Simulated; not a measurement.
Rh: several calculations on one system

### Scan

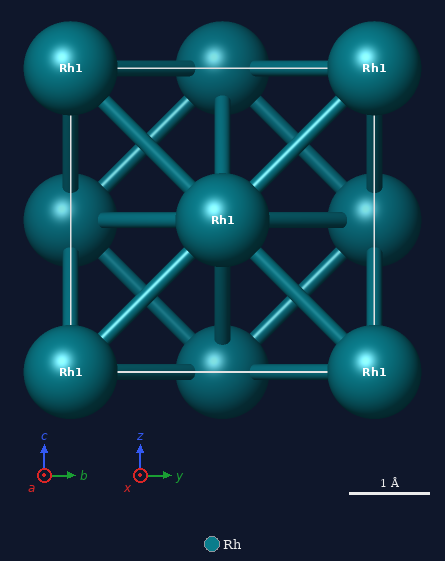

A scan of solid Rh (Fm-3m): the cell is strained in shear in the yz plane, with the atoms kept at their fractional coordinates. x, y and z are the Cartesian axes of the input. The picture shows the reference cell. Style: ball-and-stick. Shown: the conventional cell (4 times the calculation's cell), along the a axis. Lengths and directions refer to the drawn axes.

Method: DFT PBEsol, scalar-relativistic, plane waves, PAW. Set-up: plane-wave cutoff 420 eV; k-point mesh 22 × 22 × 22; occupations gaussian; smearing width 0.15 eV; no spin polarisation. Energies (free energies at the smearing named) are counted from the cell as listed in its source, which wasn't relaxed.

Input
```yaml
crystal:
  lattice:
    - [0.0, 1.90155, 1.90155]
    - [1.90155, 0.0, 1.90155]
    - [1.90155, 1.90155, 0.0]
  atoms:
    - { symbol: Rh, position: [0.0, 0.0, 0.0] }
basis:
  ecutwfc: 420
kpoints:
  mp_grid: { grid: [22, 22, 22] }
hamiltonian:
  xc: pbesol
scf:
  occupations: { method: gaussian, width: 0.15 }
output:
  forces: true
  stress: true
  eigenvalues: true
```

Command:
```bash
dft run input.yaml --threads 1 --pin off --max-ram 2560MiB --backend cpu --events-out ev --progress --plain --runs-dir out
```

Q: Give the energy at each point (the strain: −0.0200, −0.0150, −0.0100, −0.0050, 0.0000, 0.0025, 0.0050, 0.0075, 0.0100, 0.0125, 0.0150, 0.0175, 0.0200).

A:
| engineering shear strain | ΔE (meV/atom) |
| --- | --- |
| −0.0200 | 3.39 |
| −0.0150 | 1.91 |
| −0.0100 | 0.85 |
| −0.0050 | 0.21 |
| 0.0000 | 0.00 |
| 0.0025 | 0.06 |
| 0.0050 | 0.21 |
| 0.0075 | 0.48 |
| 0.0100 | 0.85 |
| 0.0125 | 1.33 |
| 0.0150 | 1.91 |
| 0.0175 | 2.60 |
| 0.0200 | 3.39 |

Points that are alike by symmetry were computed once.

Of the computed points the lowest is at the strain 0.00, 0.00 meV/atom. The end points stand at 3.39 meV/atom (−0.02) and 3.39 meV/atom (0.02). The unrelaxed reference is under a pressure of −5.1 GPa. The distortion takes the space group from Fm-3m to Immm. At the strain −0.02 the cell of the drawing goes α 90.0° → 91.1°.

### Scan

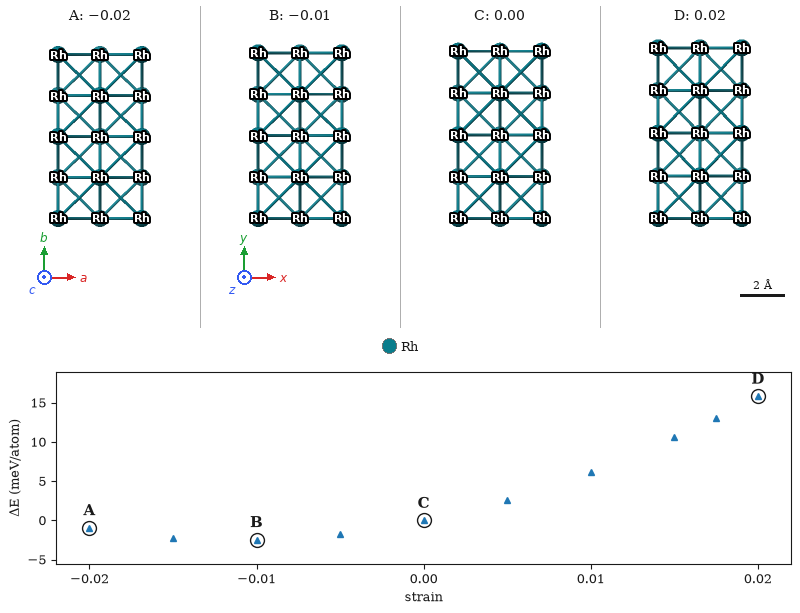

A scan of solid Rh (Fm-3m): the cell is strained along y alone, with the atoms kept at their fractional coordinates. x, y and z are the Cartesian axes of the input. The lettered frames are marked on the plot. Style: ball-and-stick. Shown: the conventional cell (4 times the calculation's cell), repeated 1 × 2 × 2 with one cell outlined, along the c axis. Lengths and directions refer to the drawn axes.

These are results of DFT PBEsol, scalar-relativistic, plane waves, PAW, not measurements. Set-up: plane-wave cutoff 420 eV; k-point mesh 22 × 22 × 22; occupations gaussian; smearing width 0.15 eV; no spin polarisation. Energies (free energies at the smearing named) are counted from the cell as listed in its source, which wasn't relaxed.

Read off the main features of the energy profile.

The lowest computed point lies at the strain −0.01 (−2.4 meV/atom). The end points stand at −0.9 meV/atom (−0.02) and 15.8 meV/atom (0.02). The unrelaxed reference is under a pressure of −5.1 GPa, which tilts the curve. The distortion takes the space group from Fm-3m to I4/mmm. At the strain −0.02 the cell of the drawing goes b 3.803 → 3.727 Å.

### Energy map

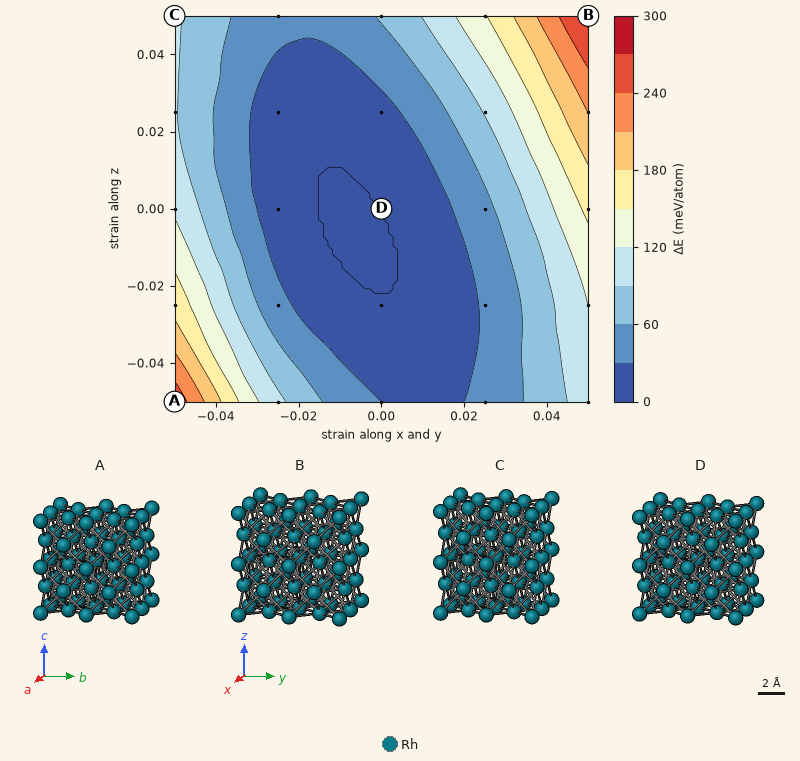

Solid Rh (Fm-3m): the cell is strained equally along x and y and separately along z, with the atoms kept at their fractional coordinates. x, y and z are the Cartesian axes of the input. The map is interpolated between the computed points (dots). The lettered frames are marked on it. The picture is a ball-and-stick view of the conventional cell (4 times the calculation's cell), repeated 2 × 2 × 2 with one cell outlined, seen slightly off an axis. Lengths and directions refer to the drawn axes.

Method: DFT PBEsol, scalar-relativistic, plane waves, PAW. Set-up: plane-wave cutoff 420 eV; k-point mesh 22 × 22 × 22; occupations gaussian; smearing width 0.15 eV; no spin polarisation. Energies (free energies at the smearing named) are counted from the cell as listed in its source, which wasn't relaxed.

> What does the map show?

In pairs of (strain along x and y; strain along z): the lowest computed point lies at (0.000, 0.000) (0.0 meV/atom), the highest at (0.050, 0.050) (279.0 meV/atom). The valley is tilted: raising the in-plane strain is made harder by raising the strain along z. Over the ranges scanned the energy rises more along the first axis, the in-plane strain. The pressure runs from −31.6 GPa at (0.050, 0.050) to 56.5 GPa at (−0.050, −0.050). The frames lie at A (−0.050, −0.050): 260.3 meV/atom, B (0.050, 0.050): 279.0 meV/atom, C (−0.050, 0.050): 94.0 meV/atom, D (0.000, 0.000): 0.0 meV/atom.

Run times: 42 of the runs behind this (PBEsol single point) took 2.1 to 26 s of wall time each (median 8.2 s), on one thread of various Intel Xeon processors. The hosts were shared with other jobs. The program was a development build.
